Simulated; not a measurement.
**Run report: N, single-point calculation**

System: N (2 atoms in the cell).
Method: DFT, r2SCAN, plane waves, PAW, no spin polarisation.

The structure derives from a Materials Project entry. Figures and captions count atoms from 1; the log counts them from 0 in places.

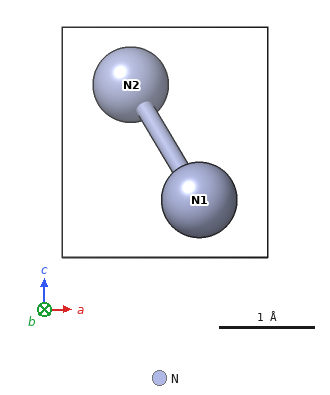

The input geometry (ball-and-stick view of the cell of the calculation, along the b axis; atoms are numbered from 1 in the order of the input).

**Input file**
```yaml
crystal:
  lattice:
    - [2.4983007389, 0.0, 0.0]
    - [-1.2491503695, 2.1635919062, 0.0]
    - [0.0, 0.0, 2.4254463895]
  atoms:
    - { symbol: "N", position: [0.6666666667, 0.3333333333, 0.25] }
    - { symbol: "N", position: [0.3333333333, 0.6666666667, 0.75] }
kpoints:
  mp_grid: { grid: [16, 16, 15], shift: [0.5, 0.5, 0.5] }
scf:
  occupations: { method: gaussian, width: 0.05 }
hamiltonian:
  xc: r2scan
  pseudopotentials: { kind: paw }
output:
  forces: true
  stress: true
  eigenvalues: true
  efg: { contact_densities: true }
  write_density: true
  write_potential: true
  elf: true
  volumetric_format: npy
```

Hardware: 1 thread of an x86-64 CPU, shared host.

Launched with:
```bash
dft run input.yaml --threads 1 --pin off --max-ram 2048MiB --backend cpu --events-out ev --progress --plain --runs-dir out
```

**Log**
```
Warning: crystal.symmetry: narrowed to the stabiliser of the k-point mesh — unitary ops 24 → 8; excluded 16 operations that carry a point of the 16×16×15 mesh (shift [0.5, 0.5, 0.5]) off the mesh (the run samples exactly the mesh kpoints.mp_grid names, as under crystal.symmetry.detect: false, and its converged state has the mesh's symmetry, not the crystal's; ε∞, the Born charges and the force constants of a linear response (`dielectric:` by the response, `phonons.method: dfpt`) are averaged over those of the crystal's operations that the state keeps within a tolerance, where `mesh_tensors`, `unaveraged_element` or `gamma_mean_max_change_ev_ang2` stands beside them; a row that `dielectric.field_direction` solves alone is averaged likewise, with nothing beside; a Γ-centred mesh of equal divisions is mapped onto itself by every operation and keeps the whole group, as does a half-shifted one under kpoints.further_shifts: images)
Engine: dft, x86_64-unknown-linux-gnu
Pseudopotentials: kind: paw
Pseudopotential: N, paw, valence charge 5, recommended cutoff 500 eV (meta_gga), N.paw
Functional definition: r2SCAN
  parameter k0 = 0.174
  parameter k1 = 0.065
  parameter a1 = 4.9479
  exchange = r2scan_x(k0 = k0, k1 = k1, a1 = a1)
  correlation = r2scan_c
Crystal: 2 atoms, lattice volume = 13.110 Å³
Basis set: ecut = 500 eV, 327 PW (Γ), exchange–correlation on 80×80×72 points (64 copies of the dense FFT grid, shifted against one another)
Bands: 9, of which v1, the nominal top of the filled ones, is band 5 counted from 1 (4 counted from 0)
Symmetry: 8 space group operations
k-points: 576 of 3840
Non-local potential: N, projectors of the file, l = 0: 2, l = 1: 2, l = 2: 1
PAW form: soft (Blöchl's): semilocal exchange-correlation on the pseudo side does not see the compensation charge
PAW frozen core: N, regenerated for the run's functional (the file was generated under x = pbe(κ = 0.804, μ = 0.2195149727645171), c = pbe(β = 0.06672455060314922))
PAW one-centre angular grid: N, 302 points (default); XC on 160 Gauss nodes
Initial density: superposition of atomic densities (neutral atoms: chi_scale 0, normalization atom), corrected by the library's trained network
Initial wavefunctions: pseudopotential atomic-orbital guess
Functional: x = r2scan, c = r2scan; τ floored in thin density (d = 2e-4 eV/Å³)
SCF iter   1: F=—  HF=-761.826730 eV  |F-HF|=—  |Δ(HF+E_count)|=         —  Δρ=1.51e-2  dr2=9.59e-3  dr2_τ=1.80e-2  ethr=1.77e-3  ⟨swp⟩=5.0  Hψ=31884  notcnv=0
preconditioner: auto → none  [metal: Δε(μ)=0.007 eV  Ē_g=16.432 eV  σ=0.050 eV  W_gap=0.07  n_scr=2 (ndim 8)  ℏωp=32.4 eV  f_vac=0.000  D(μ)=0.84/eV (n_scr^D=8)  sad-step TF]
SCF iter   2: F=—  HF=-761.864514 eV  |F-HF|=—  |Δ(HF+E_count)|=   3.78e-2  Δρ=7.76e-3  dr2=2.16e-3  dr2_τ=2.29e-4  ethr=9.59e-5  ⟨swp⟩=2.9  Hψ=14899  notcnv=0  defer=63
SCF iter   3: F=—  HF=-761.865013 eV  |F-HF|=—  |Δ(HF+E_count)|=   4.99e-4  Δρ=1.29e-3  dr2=8.24e-5  dr2_τ=1.02e-5  ethr=2.16e-5  ⟨swp⟩=2.8  Hψ=8488  notcnv=0  defer=63
SCF iter   4: F=—  HF=-761.865014 eV  |F-HF|=—  |Δ(HF+E_count)|=   6.30e-7  Δρ=2.11e-4  dr2=3.08e-6  dr2_τ=2.44e-7  ethr=8.24e-7  ⟨swp⟩=2.5  Hψ=8063  notcnv=0  defer=63
iter 5 did not close the SCF: its close was put off for the readings that it lacked (scf_convergence_deferred on its scf_iter line)
SCF iter   5: F=-761.865016 eV  HF=-761.865016 eV  |F-HF|=1.07e-8  |Δ(HF+E_count)|=   2.21e-6  Δρ=1.95e-5  dr2=2.80e-8  dr2_τ=2.57e-9  ethr=3.08e-8  ⟨swp⟩=2.1  Hψ=6984  notcnv=0  defer=63
SCF iter   6: F=-761.865016 eV  HF=-761.865016 eV  |F-HF|=2.49e-10  |Δ(HF+E_count)|=   5.22e-9  Δρ=6.28e-6  dr2=3.04e-9  dr2_τ=2.25e-10  ethr=2.80e-10  ⟨swp⟩=5.3  Hψ=26455  notcnv=0
SCF 1 converged in 6 iterations: F = -761.865016 eV  dr2 = 3.04e-9
  greatest PAW one-centre occupation: 0.863 electrons in one spin orbital (limit 2), on the N atom at site 1 (counted from 0), in its partial waves of l = 0
```

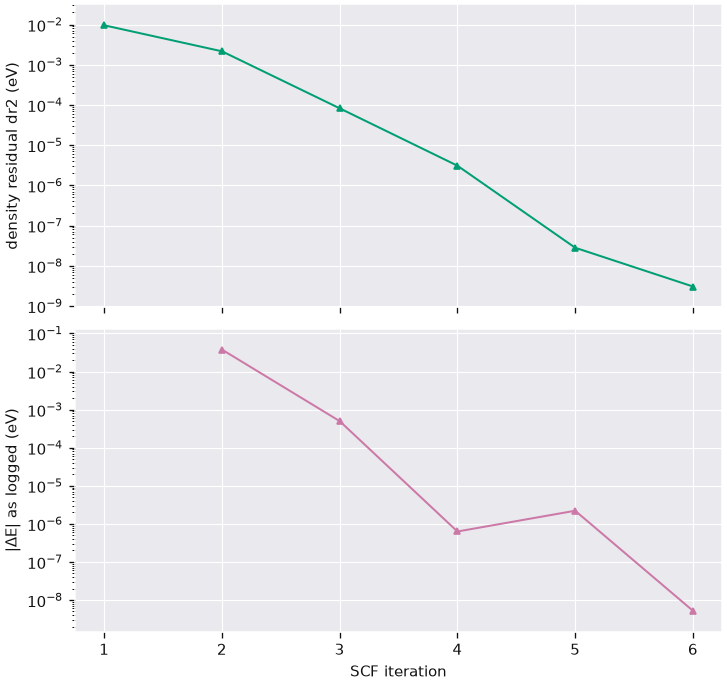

Convergence of the self-consistent field: density residual dr2 and size of the energy change against the SCF iteration. The residual falls at every step.

```
SCF converged after 6 iterations
Free energy (F): -761.865016 eV
Harris-Foulkes:  -761.865016 eV  (|F-HF|=2.49e-10)
Internal energy: -761.863992 eV  (E = F + TS)
E sigma→0 (E₀):  -761.864504 eV
Entropy (-TS):   -0.001024 eV (-0.512 meV/atom)
Fermi energy:    10.590850 eV
--- Per-component energies (eV) ---
  E_band       = 14.938943
  E_kinetic    = 246.235352
  E_local      = -239.556167  (includes V_loc(G=0)·N_el)
  E_nonlocal   = 93.714713
  E_hartree    = 51.784870
  E_xc         = -115.653865
  E_vxc        = -165.233659  (∫ρ·V_xc dr)
  E_paw        = -253.546778  (= ΣΔE_a)
  E_vpaw       = -33.840998  (= ΣTr[D̂ρ^β])
  E_aug_tail   = 0.000025  (compensation charges beyond the density's cutoff)
  E_vtau       = 10.050608  (kinetic-family band-sum trace: ∫τ·v_τ [+ j·A + Jᵃ·Aᵃ] dr)
  E_ewald      = -544.783012
  E_core_change = -0.059129  (= ΣΔE_core)
  E_smearing   = -0.001024  (= −TS)
  E_closure    = 0.000000  (closes the sum)
  Σ components = -761.865016   (vs F -761.865016, Δ=0.00e0)
--- Forces (eV/Å), atoms counted from 1 ---
  atom   1  N     -0.00388556     0.00224333     0.00000000
  atom   2  N      0.00388556    -0.00224333     0.00000000
  max |Σ_I F_I| component: 8.67e-19 eV/Å
--- Stress (GPa, compression-positive) ---
       16.926764      -0.169878       0.000000
       -0.169878      16.730607       0.000000
        0.000000       0.000000       5.259003
  P = ⅓ Tr σ = 12.9721 GPa (129.721 kbar)
--- PAW observables at the nuclei: V_zz in 10²¹ V/m², potentials from the cell's mean, atoms counted from 1 ---
  atom   1  N  V_zz =    +2.465099   η = 0.0791   by run symmetry: allowed
            electrostatic potential = -513.986132 V   contact ρ = 1424.591972 e/Å³
  atom   2  N  V_zz =    +2.465099   η = 0.0791   by run symmetry: allowed
            electrostatic potential = -513.986132 V   contact ρ = 1424.591972 e/Å³
--- Band table (eV; the first three rows and the last of 576) ---
  k-point 0: bands = ["-12.9742", "3.7953", "5.7196", "7.8468", "8.0534", "13.6091", "13.7604", "17.2851", "26.5199"]
  k-point 1: bands = ["-12.7830", "2.2643", "6.6393", "7.9876", "8.4872", "13.5252", "13.6839", "17.0707", "27.2331"]
  k-point 2: bands = ["-12.4014", "0.5102", "7.3066", "8.2643", "9.2692", "13.3427", "13.5204", "16.6709", "28.5678"]
  k-point 575: bands = ["-3.9022", "-3.9022", "1.4930", "1.4930", "9.7154", "9.7154", "15.0551", "15.0551", "31.2825"]
```

**File rho_z.tsv**
```
# z_ang	rho[e/angstrom^3]
# format = dft-planar-average/11
# lattice	2.498300739	0.000000000	0.000000000
# lattice	-1.249150369	2.163591906	0.000000000
# lattice	0.000000000	0.000000000	2.425446389
# sites	2
# site	7	1.249150369	0.721197302	0.606361597
# site	7	-0.000000000	1.442394604	1.819084792
0.000000	6.141970e-1
0.134747	6.520532e-1
0.269494	7.428399e-1
0.404241	8.370267e-1
0.538988	8.934044e-1
0.673735	8.934044e-1
0.808482	8.370267e-1
0.943229	7.428399e-1
1.077976	6.520532e-1
1.212723	6.141970e-1
1.347470	6.520532e-1
1.482217	7.428399e-1
1.616964	8.370267e-1
1.751711	8.934044e-1
1.886458	8.934044e-1
2.021205	8.370267e-1
2.155952	7.428399e-1
2.290699	6.520532e-1
```

**File v_z.tsv**
```
# z_ang	v_es[eV]	v_tot[eV]
# format = dft-planar-average/11
# xc	r2scan
# density_cutoff_ev	2000
# datasets	N=:simpson_from_first_knot:soft:shift=0
# lattice	2.498300739	0.000000000	0.000000000
# lattice	-1.249150369	2.163591906	0.000000000
# lattice	0.000000000	0.000000000	2.425446389
# sites	2
# site	7	1.249150369	0.721197302	0.606361597
# site	7	-0.000000000	1.442394604	1.819084792
0.000000	6.612631e0	-7.276030e0
0.134747	5.486443e0	-8.433284e0
0.269494	2.864888e0	-1.111669e1
0.404241	3.183602e-1	-1.366923e1
0.538988	-1.171173e0	-1.515874e1
0.673735	-1.171173e0	-1.515874e1
0.808482	3.183602e-1	-1.366923e1
0.943229	2.864888e0	-1.111669e1
1.077976	5.486443e0	-8.433284e0
1.212723	6.612631e0	-7.276030e0
1.347470	5.486443e0	-8.433284e0
1.482217	2.864888e0	-1.111669e1
1.616964	3.183602e-1	-1.366923e1
1.751711	-1.171173e0	-1.515874e1
1.886458	-1.171173e0	-1.515874e1
2.021205	3.183602e-1	-1.366923e1
2.155952	2.864888e0	-1.111669e1
2.290699	5.486443e0	-8.433284e0
```

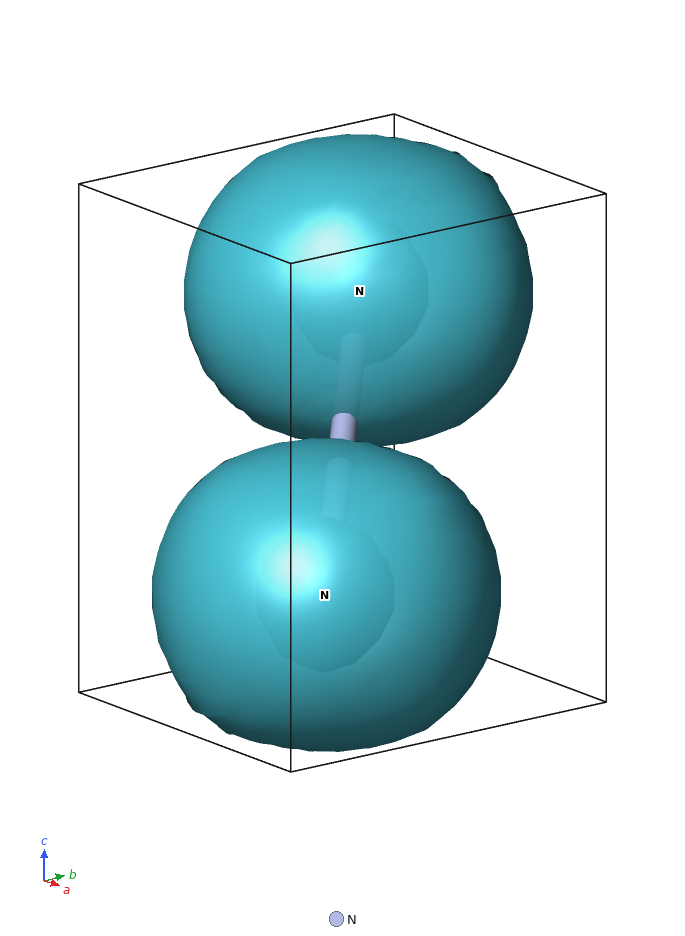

Isosurface of the electron localisation function at 0.6 (cyan), seen slightly off an axis. Core shells and regions of very low density are left out. Sticks mark near contacts. The outline is the cell set on symmetry axes. The fields are those of the smooth PAW valence density.

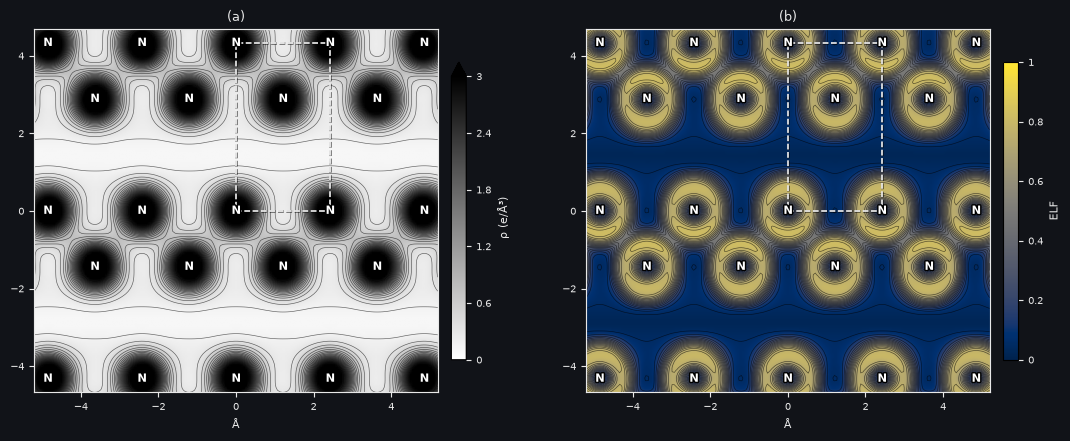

(a) valence electron density; (b) electron localisation function on the (110) plane of the conventional cell. The plane passes through N nuclei. Away from the nuclei the density in this plane falls to 0.09 e/Å³ at its lowest.

**Key numbers**

- outcome: converged
- space group (tolerance 0.01 Å): P6₃/mmc (194)
- electrons treated: 10
- free energy: −761.8650 eV
- Fermi energy: 10.591 eV
- pressure: 12.97 GPa
- largest force (length of the vector): 0.004 eV/Å
- wall time: 14 s
- peak memory: 0.47 GiB

**Remarks**

Settings noted for this run: kpoints.mp_grid.shift = [0.5, 0.5, 0.5], scf.occupations.method = "gaussian", scf.occupations.width = 0.05. The program warns: the k-point mesh lowers the symmetry that the run can use.
